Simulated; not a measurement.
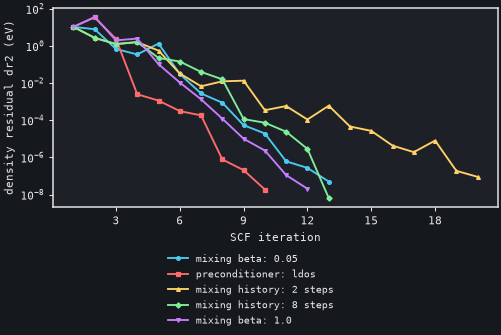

Convergence of one system under several settings.
Ni3Sn (Fm-3m, 4 atoms in the cell); DFT PBE, scalar-relativistic, plane waves, PAW; cutoff 420 eV, 12×12×12 k-mesh, Gaussian smearing of 0.1 eV, no spin polarisation.

**Which runs converged, and in how many iterations?**

“preconditioner: ldos” converged in 10 iterations. “mixing beta: 1.0” converged in 12 iterations. “mixing beta: 0.05” converged in 13 iterations. “mixing history: 8 steps” converged in 13 iterations. “mixing history: 2 steps” converged in 20 iterations.

**Which setting needs the fewest iterations here?**

“preconditioner: ldos”, with 10 against 12 for the next.

The converged runs agree in energy within 1 meV per atom.

Time and hardware: 5 timed runs behind this (PBE single point; inputs of 4 atoms) took 11 to 15 s of wall time each (median 11 s), on one thread of Arm Neoverse V1. The hosts were shared, so the times are rough. The program was a development build.
